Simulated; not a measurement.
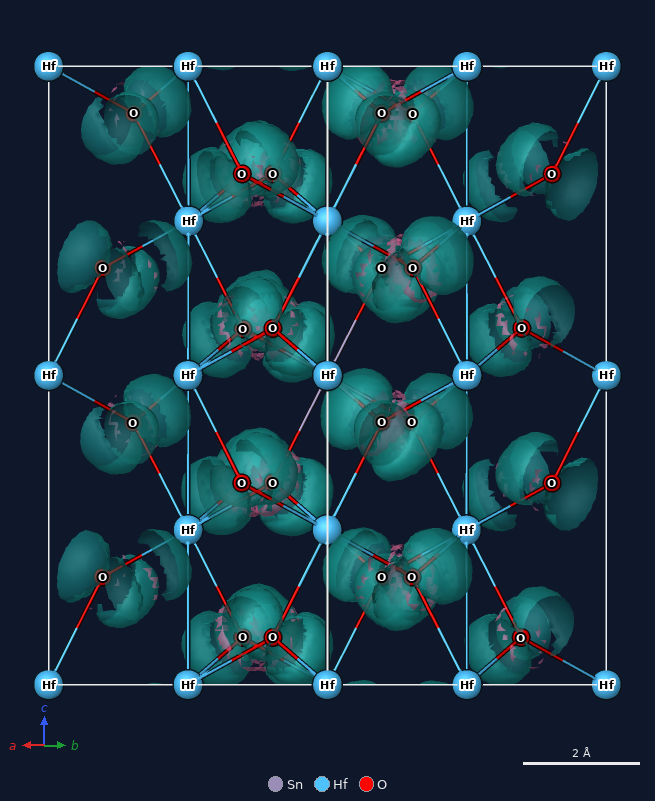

The picture shows: Sn on a hafnium site in HfO2 (48-site supercell, charge +1 at the neutral defect's positions). Change of density from the neutral defect, for each electron removed, positive where density is lost: teal surfaces at +0.003 and pink ones at −0.003 1/Å³, in the supercell (defect at the centre) seen along [110] (the regions close to the nuclei are left out). Cores are masked to 0.9 Å (Sn), 1.0 Å (Hf) and 0.6 Å (O).

Host space group P4_2/mnm; k mesh 2×2×1, Gaussian smearing of 0.05 eV; spin-polarised; the charge is compensated by a uniform background, with no correction for the cell's size. The host cell comes from a database of computed structures, not from a measurement. Periodic copies of the defect are only 7.5 Å apart, so its states may overlap. The defect started at one place with small seeded moments; other sites and spin states weren't tried.

These are results of DFT PBE, scalar-relativistic, plane waves, PAW, not measurements.

In a PAW calculation such maps are meaningful between the atoms, not at the nuclei.

Question: Where does the charge come from or go?

Answer: The map is the change of the whole density, so it holds the host's screening as well as the carrier: under 10 % of it stands above the even share that like atoms far from the site hold, and about 20 % lies on the seven atoms within 2.1 Å of the site, out of 48. Shares are sums over atomic cells sized by the Bader volumes. Semilocal functionals spread out holes in oxides and halides, where they can trap themselves on one or two anions. Neither charge state keeps a moment in this calculation; in the one with an odd electron count both spins share partly filled bands, which isn't shown to be the ground state. The charged cell has no gap at its Fermi level and the moment changes by less than the charge: the charge is exchanged largely with partly filled bands or levels, so in this small cell it isn't a clean charge state of the defect, whatever the isolated defect does.

Run times: 2.5 min (charged defect), 7.8 s (perfect supercell) and 2.3 min (neutral defect), on 4 threads of Intel(R) Xeon(R) Platinum 8488C (Sapphire Rapids) (shared host).
